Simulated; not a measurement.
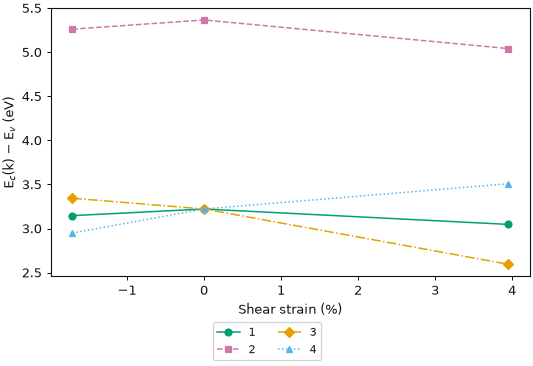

Lowest conduction level at each named k point, counted from the valence-band top at Γ. The curves are numbered.

System: wurtzite SiC, space group P6_3mc, 4 atoms in the cell, relaxed with r2SCAN; unstrained, a = 3.075 Å, c = 5.048 Å (hexagonal axes). The cell is sheared in the xy plane (engineering strain), and the atoms are relaxed again with r2SCAN. Points keep the names of the unstrained cell; those that the strain makes unlike carry their reduced coordinates. r2SCAN, built-in PAW set, no spin polarisation, no spin-orbit coupling, 12×12×6 k mesh, 500 eV cutoff, fixed occupations.

**Which curve belongs to which k point: M (0 ½ 0), M (½ 0 0), M (½ ½ 0) and Γ?**

1 is M (0 ½ 0); 2 is Γ; 3 is M (½ ½ 0); 4 is M (½ 0 0). M (½ ½ 0) falls by 0.75 eV, M (0 ½ 0) goes from 3.15 through a maximum of 3.22 eV near 0 % to 3.05 eV, M (½ 0 0) rises by 0.56 eV and Γ goes from 5.26 through a maximum of 5.37 eV near 0 % to 5.04 eV.

**How does the strain split the M points of the conduction band?**

Unstrained, the M points are equivalent. At +3.95 % the lowest conduction level is 2.59 eV at M (½ ½ 0), 3.05 eV at M (0 ½ 0) and 3.51 eV at M (½ 0 0) above the valence top, a splitting of 0.91 eV, or 231 meV for each 1 % of strain on average.

The smallest gap over all k points computed is 2.58, 2.65 and 2.47 eV in turn; it lies up to 0.57 eV under the lowest value plotted. The strain splits the twofold valence top at Γ, and levels count from its highest part. The PAW data sets were made with another functional. LDA, GGA and most meta-GGA functionals understate gaps.

Cost: 3 timed runs behind this (r2SCAN single point; inputs of 4 atoms) needed 2.6 to 11 s of wall time each, on 4 threads of Arm Neoverse V1 or Intel Xeon Platinum 8259CL (Skylake/Cascade Lake). Launch command: `dft run input.yaml --threads 4 --pin off --max-ram 5529MiB --backend cpu --events-out ev --progress --plain --runs-dir out`. The hosts were shared with other jobs. The program was a development build.
